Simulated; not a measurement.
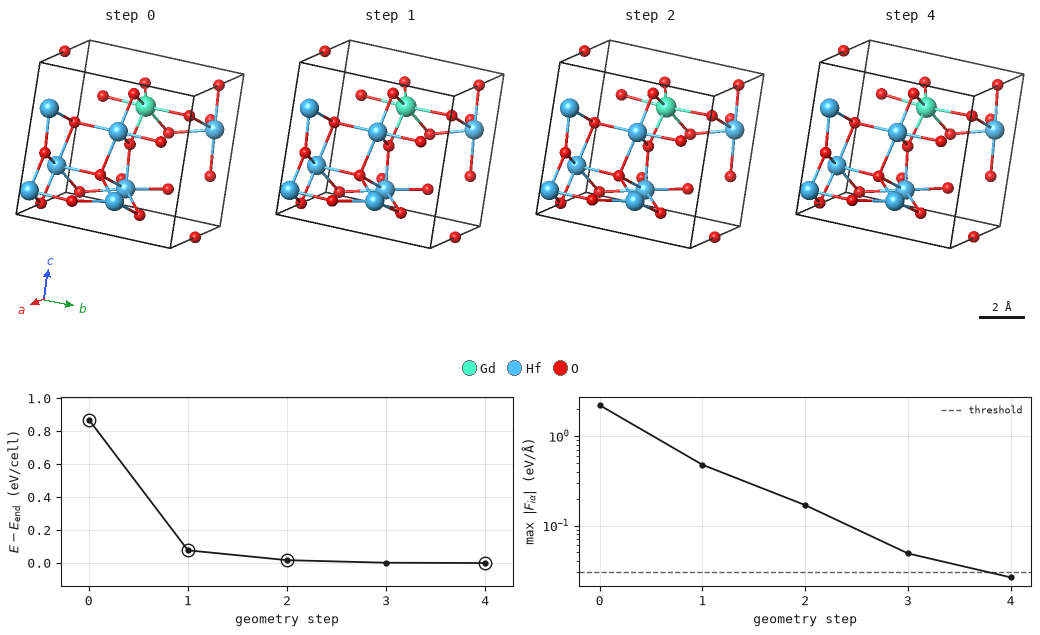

Frames of a relaxation of a defect cell of composition GdHf₇O₁₆, marked on the history of the run. The picture is a ball-and-stick view of the cell of the calculation (origin shifted), seen slightly off an axis.

Level of theory: DFT PBEsol, scalar-relativistic, plane waves, PAW. Set-up: plane-wave cutoff 420 eV; k-point mesh 2 × 2 × 2; occupations gaussian; smearing width 0.02 eV; mesh shifted by (0.5, 0.5, 0.5); collinear spin; atoms relaxed in a fixed cell; force threshold 0.03 eV/Å; at most 40 steps.

### Describe the path.

The atom that moves furthest is an O atom (0.15 Å roughly along [0 −1 −1]). Largest moves by element: O 0.15 Å, Hf 0.06 Å, Gd 0.06 Å. The cell stays as it was. Near-neighbour distances that change, for instance: Gd–O 2.160 → 2.302 Å, Gd–O 2.134 → 2.270 Å, Gd–O 2.039 → 2.174 Å, Gd–O 2.228 → 2.336 Å. Among the angles between lasting bonds that change: Hf–O–Hf 146.1° → 152.2°, Hf–O–Hf 133.9° → 139.3°, Hf–O–Hf 133.9° → 138.4°. Over 4 geometry steps the energy falls by 0.872 eV per cell of the calculation. Largest force component: 2.2 eV/Å at the start, 0.026 eV/Å at the end. Cost: 39 s on 8 threads of AMD EPYC 9B14 (Zen 4), with other jobs on the host, peak memory 2.2 GiB. From step 0 to 1: an O atom moves most (0.13 Å), energy −0.795 eV per cell of the calculation. From step 1 to 2: O atoms move most (0.04 Å), energy −60.0 meV per cell of the calculation. From step 2 to 4: an O atom moves most (0.05 Å), energy −17.3 meV per cell of the calculation.

Limits of the set-up: the periodic images lie only 6.7 Å apart, so the values are limited by the cell's size.
